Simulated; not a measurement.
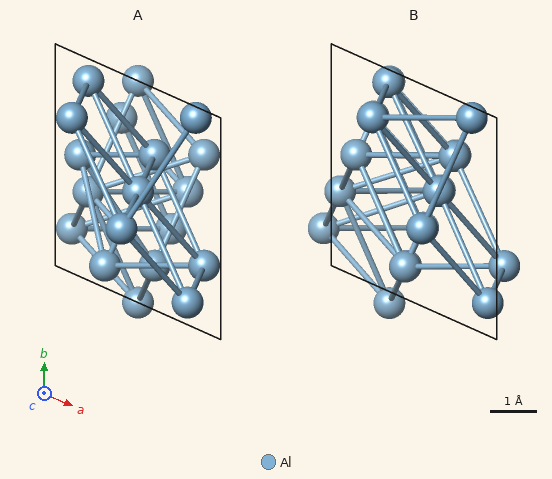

Two geometries of an interface cell of composition Al, drawn at one scale. One is the start of a relaxation, the other its converged end. Style: ball-and-stick. Shown: the cell of the calculation, along the c axis.

Theory: DFT PBEsol, scalar-relativistic, plane waves, PAW. (plane-wave cutoff 420 eV; k-point mesh 10 × 10 × 2; occupations gaussian; smearing width 0.1 eV; no spin polarisation; cell relaxed at fixed a, b, alpha, beta, gamma; force threshold 0.02 eV/Å; at most 60 steps)

Which of the two is the end point?

Answer. Structure B is the relaxed one. Case: symmetric tilt boundary Sigma 5 (2 1 0), mirror on a plane, shift [0, 0.5]. The largest moves relative to the cell, 0.60 Å, are those of Al atoms. The volume changes by −6.0 %, with a unchanged at 4.016 Å, b unchanged at 4.918 Å, c 18.258 → 17.166 Å (−6.0 %). Among the contacts that change: Al–Al 3.597 → 2.936 Å, Al–Al 3.483 → 2.930 Å, Al–Al 3.522 → 3.005 Å, Al–Al 3.049 → 2.556 Å. Among the angles between lasting bonds that change: Al–Al–Al 98.5° → 105.3°, Al–Al–Al 116.4° → 111.6°, Al–Al–Al 60.7° → 55.9°. After 6 accepted moves (9 points after the start) the energy has fallen by 1.036 eV per cell of the calculation. The largest force component goes from 0.5 to 0.014 eV/Å. Pressure: −3.10 GPa at the start and −1.16 GPa at the end. The line search rejected the trial steps at points 4, 7 of the run, counted from 0. The SCF was repeated once at an unchanged geometry on a basis and grid sized afresh for the cell, which shifted the energy by 3.2 meV per cell of the calculation at most.

Timing: the PBEsol cell relaxation behind this (18 atoms in its input) took 13 min (wall time) on 4 threads of Intel Xeon at 2.5 GHz (Skylake/Cascade Lake), with a peak memory of 1.5 GiB. Command: `dft run input.yaml --threads 4 --pin off --max-ram 11264MiB --backend cpu --events-out ev --progress --plain --runs-dir out`. The host was shared with other jobs. The program was a development build.
